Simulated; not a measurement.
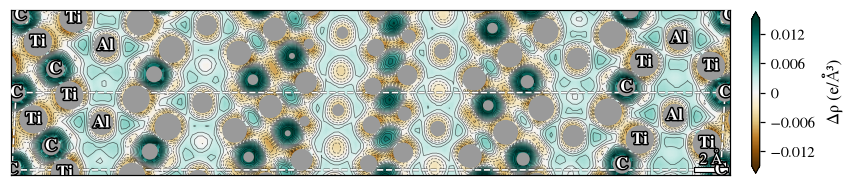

Ti5Al2C3: difference of two self-consistent densities at the same geometry, ρ(r2SCAN) − ρ(PBE), on the (111) plane of the conventional cell. Grey discs cover the cores, where the PAW densities can't be compared. Cores are masked to 1.0 Å (Ti), 0.8 Å (Al) and 0.6 Å (C).

Space group R-3m. The cell comes from a database of computed structures, not from a measurement.

Both runs: unnamed code, scalar-relativistic, plane waves and PAW, same cutoff, k-points and PAW files (made with PBE).

**How does the change of level move the electrons?**

Against PBE, and outside the masked cores, the largest gain lies at the edge of the masked core of C, and the largest loss lies at the edge of the masked core of Ti.
- Bader charges are Ti +1.35 to +1.65, Al −0.71 and C −1.97 to −1.86 e with PBE and Ti +1.45 to +1.75, Al −0.81 and C −2.07 to −1.96 e with r2SCAN.
- At this volume the pressure is 0 GPa with PBE and −1 GPa with r2SCAN.

Run times: 48 s (r2SCAN) and 44 s (base cell), on 2 threads of AMD EPYC 9R45 96-Core Processor (Zen 5) (shared host).
